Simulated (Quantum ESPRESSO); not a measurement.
Electronic-structure run of HgTe (part 3 of 3)

The same run, continued: HgTe (F-43m, 2 atoms in the cell); Kohn-Sham DFT of a periodic cell, PBE with D3, spin-orbit coupling, PseudoDojo 0.4 FR PBE standard, no spin polarisation (Quantum ESPRESSO 7.5); cutoff 1088.45 eV, 7×7×7 k-mesh, fixed occupations. The structure derives from an entry of the Crystallography Open Database.

Geometry of the input (Å; fractional positions):
```
0.0000  3.2145  3.2145
3.2145  0.0000  3.2145
3.2145  3.2145  0.0000
Hg 0.0000  0.0000  0.0000
Te 0.7500  0.7500  0.7500
```

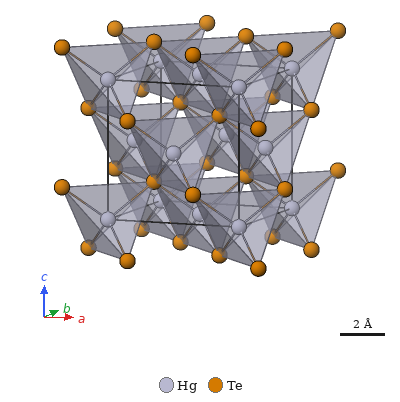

*The structure as given in the input (polyhedral view of the cell 4 times as large as that of the calculation, set on its symmetry axes, seen slightly off an axis; polyhedra are completed across the faces of the cell). An atom can appear more than once, as a periodic image.*

Output, continued:
```
  -105.6758-105.6758 -67.6649 -67.6649 -49.3950 -49.3950 -49.3949 -49.3949
   -28.5279 -28.5279 -28.5277 -28.5276 -27.0666 -27.0664 -27.0616 -27.0615
   -27.0613 -27.0611  -2.3811  -2.3776   0.9744   0.9903   1.1247   1.3350
     2.4828   2.5343   2.8030   2.8253   2.8842   3.0038   4.4191   4.5921
     6.6024   6.6544   8.0564   8.1395  11.1145  11.3108  13.7524  13.8904
    14.4669  14.6614  14.8250  15.0173  17.4000  17.4560  18.2656  18.7310
    19.5659  19.6456  20.4575  20.7536

          k =-0.2525-0.2525 0.5556 (  5405 PWs)   bands (ev):

  -105.6758-105.6758 -67.6649 -67.6649 -49.3951 -49.3950 -49.3950 -49.3950
   -28.5280 -28.5279 -28.5277 -28.5276 -27.0665 -27.0663 -27.0617 -27.0616
   -27.0612 -27.0612  -2.2801  -2.2750   0.9796   1.0132   1.1935   1.4631
     2.5281   2.5393   2.8908   2.9181   3.1356   3.1968   3.6385   3.8689
     6.5704   6.5844   7.6382   7.6775  11.1558  11.3198  13.4937  13.6472
    14.9811  15.1087  15.6818  15.9341  17.2202  17.7332  18.7080  18.8324
    19.2571  19.3097  20.9733  21.3084

          k =-0.1515-0.1515 0.4546 (  5433 PWs)   bands (ev):

  -105.6758-105.6758 -67.6649 -67.6649 -49.3950 -49.3950 -49.3949 -49.3949
   -28.5280 -28.5279 -28.5278 -28.5276 -27.0666 -27.0664 -27.0616 -27.0616
   -27.0613 -27.0612  -2.3677  -2.3648   0.9565   1.0290   1.1208   1.3205
     2.4750   2.4917   2.7311   2.8656   2.9559   3.0014   4.4716   4.5469
     7.0110   7.0198   7.5387   7.5721  11.1660  11.3439  12.9031  12.9889
    14.7232  14.9636  15.4701  15.5375  17.7150  17.8732  19.2513  19.2752
    19.6065  19.6236  20.8195  20.8310

          k = 0.3536 0.1515 0.1515 (  5419 PWs)   bands (ev):

  -105.6758-105.6758 -67.6649 -67.6649 -49.3950 -49.3950 -49.3949 -49.3949
   -28.5279 -28.5278 -28.5278 -28.5276 -27.0666 -27.0665 -27.0616 -27.0616
   -27.0613 -27.0611  -2.5036  -2.5024   0.9293   0.9913   1.0819   1.1961
     2.4275   2.4336   2.7193   2.8220   2.8436   2.9473   5.0120   5.0465
     7.5861   7.5978   7.9559   8.0385  10.8281  10.9708  13.0100  13.1824
    14.5748  14.6120  14.9495  15.0003  17.1808  17.2334  18.2569  18.3129
    18.9404  18.9976  20.8876  20.9739

          k =-0.2525-0.4546 0.7576 (  5413 PWs)   bands (ev):

  -105.6758-105.6758 -67.6649 -67.6649 -49.3950 -49.3950 -49.3950 -49.3950
   -28.5280 -28.5279 -28.5278 -28.5276 -27.0666 -27.0664 -27.0616 -27.0615
   -27.0613 -27.0611  -2.3436  -2.3397   0.9770   1.0236   1.1187   1.3572
     2.4982   2.5251   2.7432   2.8714   2.9477   3.0202   4.3705   4.5253
     6.6015   6.6894   7.5803   7.6790  11.4387  11.7039  13.0902  13.3939
    14.0856  14.3690  15.8046  16.2061  17.2571  17.4254  19.0849  19.4953
    19.8635  20.0236  20.3881  20.6422

          k =-0.1515-0.3536 0.6566 (  5412 PWs)   bands (ev):

  -105.6758-105.6758 -67.6649 -67.6649 -49.3951 -49.3950 -49.3950 -49.3950
   -28.5280 -28.5279 -28.5277 -28.5276 -27.0665 -27.0662 -27.0616 -27.0614
   -27.0613 -27.0612  -2.2265  -2.2195   1.0235   1.0494   1.1450   1.5093
     2.5443   2.6100   2.8456   2.9340   3.1262   3.2160   3.6964   3.9788
     6.1594   6.2572   7.1400   7.2074  11.7647  12.0566  13.5803  13.8178
    14.1824  14.5279  16.0806  16.4966  16.9255  17.4184  18.9900  19.1703
    20.6358  20.7393  21.1857  21.5016

          k =-0.0505-0.2525 0.5556 (  5418 PWs)   bands (ev):

  -105.6758-105.6758 -67.6649 -67.6649 -49.3951 -49.3950 -49.3950 -49.3950
   -28.5280 -28.5279 -28.5278 -28.5275 -27.0665 -27.0663 -27.0616 -27.0615
   -27.0613 -27.0612  -2.2436  -2.2376   1.0044   1.0622   1.1402   1.4672
     2.5239   2.5932   2.7641   2.9205   3.0932   3.1420   3.9271   4.1219
     6.3428   6.4602   7.0673   7.1543  11.6804  11.9800  13.0048  13.2105
    14.3133  14.7091  16.4369  16.8556  17.2017  17.6538  19.3997  19.6652
    20.4072  20.6329  20.8970  21.1206

          k =-0.8586 0.1515 0.1515 (  5421 PWs)   bands (ev):

  -105.6758-105.6758 -67.6649 -67.6649 -49.3951 -49.3950 -49.3950 -49.3950
   -28.5280 -28.5279 -28.5278 -28.5276 -27.0665 -27.0663 -27.0616 -27.0615
   -27.0613 -27.0612  -2.2567  -2.2519   0.9822   1.0684   1.1534   1.4377
     2.4968   2.5601   2.7635   2.9140   3.0890   3.1274   3.9998   4.1306
     6.5153   6.5205   7.2556   7.2557  11.2721  11.4394  12.8666  12.8876
    15.1633  15.4818  16.0570  16.1542  17.7741  18.1926  19.5145  19.6125
    20.3865  20.4424  20.6996  20.8458

          k =-0.7576 0.2525 0.0505 (  5418 PWs)   bands (ev):

  -105.6758-105.6758 -67.6649 -67.6649 -49.3951 -49.3950 -49.3950 -49.3950
   -28.5280 -28.5279 -28.5278 -28.5275 -27.0665 -27.0662 -27.0616 -27.0614
   -27.0613 -27.0613  -2.1876  -2.1803   1.0215   1.0933   1.1449   1.5333
     2.5289   2.6628   2.7724   2.9496   3.2082   3.3650   3.6079   3.8016
     6.2320   6.3562   6.7664   6.8135  11.7678  12.0573  12.9614  13.1095
    14.9019  15.3329  15.8595  16.2002  17.9196  18.4194  19.7879  19.9710
    20.3842  20.5490  21.0677  21.2653

          k =-0.6566 0.3536-0.0505 (  5426 PWs)   bands (ev):

  -105.6758-105.6758 -67.6649 -67.6649 -49.3951 -49.3950 -49.3950 -49.3950
   -28.5280 -28.5279 -28.5278 -28.5275 -27.0665 -27.0662 -27.0616 -27.0614
   -27.0613 -27.0613  -2.1882  -2.1802   1.0468   1.0798   1.1242   1.5493
     2.5451   2.6851   2.8070   2.9440   3.1995   3.3913   3.5439   3.7906
     6.1591   6.3051   6.7379   6.7696  12.0155  12.4101  13.6605  13.8155
    14.0308  14.6089  15.4468  15.7391  17.9559  18.4527  19.8215  19.9747
    20.3674  20.5226  21.0848  21.3056

          k =-0.6566 0.1515 0.1515 (  5421 PWs)   bands (ev):

  -105.6758-105.6758 -67.6649 -67.6649 -49.3951 -49.3951 -49.3950 -49.3950
   -28.5280 -28.5279 -28.5278 -28.5276 -27.0665 -27.0663 -27.0616 -27.0614
   -27.0613 -27.0613  -2.1944  -2.1882   0.9978   1.0937   1.1733   1.5102
     2.5039   2.6097   2.7969   2.9501   3.2269   3.3167   3.6369   3.8277
     6.2258   6.2333   7.0933   7.1089  11.2776  11.4312  12.8326  12.8339
    15.8475  16.1313  16.5196  16.6352  17.1528  17.6860  19.1665  19.2553
    20.8636  21.1537  21.7583  21.8029

          k = 0.2525 0.2525 0.2525 (  5411 PWs)   bands (ev):

  -105.6758-105.6758 -67.6649 -67.6649 -49.3950 -49.3950 -49.3949 -49.3949
   -28.5279 -28.5279 -28.5278 -28.5276 -27.0666 -27.0666 -27.0616 -27.0616
   -27.0612 -27.0611  -2.4909  -2.4909   0.9161   0.9589   1.1941   1.1941
     2.4439   2.4439   2.8158   2.8158   2.8539   2.9371   4.5759   4.5759
     7.9965   7.9965   8.5085   8.5860   9.9192   9.9192  13.7976  13.7976
    14.4127  14.4184  15.3055  15.3055  16.7182  16.7182  18.1895  18.1895
    18.3287  18.4422  21.3545  21.3545

          k =-0.3536-0.3536 0.8586 (  5414 PWs)   bands (ev):

  -105.6758-105.6758 -67.6649 -67.6649 -49.3950 -49.3950 -49.3949 -49.3949
   -28.5279 -28.5279 -28.5277 -28.5276 -27.0666 -27.0664 -27.0617 -27.0616
   -27.0612 -27.0611  -2.3788  -2.3760   0.9535   0.9750   1.1850   1.3488
     2.4767   2.5168   2.8550   2.8777   2.9239   3.0160   4.1068   4.2292
     7.0831   7.1048   8.0904   8.1569  10.7288  10.8522  13.7179  13.8202
    14.4364  14.4879  15.3846  15.5928  17.5803  17.8351  17.9833  18.0541
    19.1688  19.4560  20.3360  20.6036

          k =-0.2525-0.2525 0.7576 (  5406 PWs)   bands (ev):

  -105.6758-105.6758 -67.6649 -67.6649 -49.3951 -49.3950 -49.3950 -49.3950
   -28.5280 -28.5279 -28.5277 -28.5276 -27.0665 -27.0663 -27.0616 -27.0615
   -27.0613 -27.0612  -2.2473  -2.2410   0.9967   1.0507   1.1550   1.4912
     2.5548   2.5596   2.9044   2.9381   3.0774   3.1687   3.7115   4.0209
     6.1335   6.1825   7.5274   7.5841  11.3324  11.5163  13.5815  13.8374
    15.2297  15.4609  15.7117  16.0784  16.7014  17.0776  18.1894  18.2801
    20.4104  20.4704  21.8009  22.0949

          k =-0.9596 0.2525 0.2525 (  5420 PWs)   bands (ev):

  -105.6758-105.6758 -67.6649 -67.6649 -49.3951 -49.3950 -49.3949 -49.3949
   -28.5279 -28.5279 -28.5277 -28.5276 -27.0666 -27.0664 -27.0617 -27.0616
   -27.0612 -27.0611  -2.3397  -2.3366   0.9540   0.9808   1.2205   1.3985
     2.4927   2.5126   2.8870   2.8967   3.0686   3.1135   3.7729   3.8893
     7.1906   7.1907   7.8652   7.8666  10.7453  10.8607  13.5442  13.6354
    14.6573  14.7075  15.6619  15.8672  17.4349  17.7356  18.6872  18.8690
    19.3128  19.4355  20.3047  20.4921

          k =-0.8586 0.3536 0.1515 (  5410 PWs)   bands (ev):

  -105.6758-105.6758 -67.6649 -67.6649 -49.3951 -49.3950 -49.3950 -49.3950
   -28.5280 -28.5279 -28.5277 -28.5276 -27.0665 -27.0663 -27.0616 -27.0615
   -27.0612 -27.0612  -2.2563  -2.2504   1.0035   1.0194   1.1765   1.4852
     2.5355   2.5678   2.8676   2.9307   3.1430   3.2120   3.6448   3.9003
     6.4071   6.4656   7.3667   7.4284  11.5112  11.7344  13.4259  13.6317
    14.5142  14.8086  16.2201  16.5072  16.8312  17.0287  19.3090  19.3519
    19.6810  20.0845  20.4044  20.6416

          k =-0.3536-0.3536-0.3536 (  5444 PWs)   bands (ev):

  -105.6758-105.6758 -67.6649 -67.6649 -49.3951 -49.3951 -49.3949 -49.3949
   -28.5279 -28.5279 -28.5277 -28.5277 -27.0665 -27.0665 -27.0617 -27.0617
   -27.0611 -27.0611  -2.3738  -2.3738   0.9416   0.9416   1.3249   1.3249
     2.4792   2.4792   2.9276   2.9276   3.1696   3.1696   3.5708   3.5708
     7.8318   7.8318   8.3816   8.3816   9.8458   9.8458  13.8758  13.8758
    14.3879  14.3879  16.0236  16.0236  17.0959  17.0959  19.0151  19.0151
    19.4568  19.4568  20.4697  20.4697

     highest occupied, lowest unoccupied level (ev):     9.3680    9.6307

!    total energy              =    -543.40866912 Ry
     estimated scf accuracy    <          1.2E-10 Ry

     The total energy is the sum of the following terms:
     one-electron contribution =    -312.27848295 Ry
     hartree contribution      =     163.33497068 Ry
     xc contribution           =    -104.61292460 Ry
     ewald contribution        =    -289.80938899 Ry
     DFT-D3 Dispersion         =      -0.04284326 Ry

     convergence has been achieved in  11 iterations

     Forces acting on atoms (cartesian axes, Ry/au):

     atom    1 type  1   force =     0.00000000    0.00000000   -0.00000000
     atom    2 type  2   force =    -0.00000000   -0.00000000   -0.00000000

     Total force =     0.000000     Total SCF correction =     0.000000

     Computing stress (Cartesian axis) and pressure

          total   stress  (Ry/bohr**3)                   (kbar)     P=       23.41
   0.00015914   0.00000000   0.00000000           23.41        0.00        0.00
   0.00000000   0.00015914   0.00000000            0.00       23.41        0.00
   0.00000000   0.00000000   0.00015914            0.00        0.00       23.41

=------------------------------------------------------------------------------=
   JOB DONE.
=------------------------------------------------------------------------------=
```

File pp_density.out:
```
This program is part of the open-source Quantum ESPRESSO suite
     for quantum simulation of materials; please cite
         "P. Giannozzi et al., J. Phys.:Condens. Matter 21 395502 (2009);
         "P. Giannozzi et al., J. Phys.:Condens. Matter 29 465901 (2017);
         "P. Giannozzi et al., J. Chem. Phys. 152 154105 (2020);
          URL
     in publications or presentations arising from this work. More details at

     ./tmp/pwscf.save/

     IMPORTANT: XC functional enforced from input :
     Exchange-correlation= PBE
                           (   1   4   3   4   0   0   0)
     Any further DFT definition will be discarded
     Please, verify this is what you really want

     G-vector sticks info
     --------------------
     sticks:   dense  smooth     PW     G-vecs:    dense   smooth      PW
     Sum        1639    1639    475                43599    43599    6855

     Using Slab Decomposition

     Calling punch_plot, plot_num =   0
     Writing data to file  density.dat
     Reading data from file  density.dat

     Writing data to be plotted to file density.cube
     Plot Type: 3D                     Output format: Gaussian cube

=------------------------------------------------------------------------------=
   JOB DONE.
=------------------------------------------------------------------------------=
```

Run time: the PBE+D3 band structure with spin-orbit coupling behind this (2 atoms in its input) took 9.6 min of wall time on one thread of AMD EPYC 7B13 (Zen 3). The host was shared, so the time is rough.
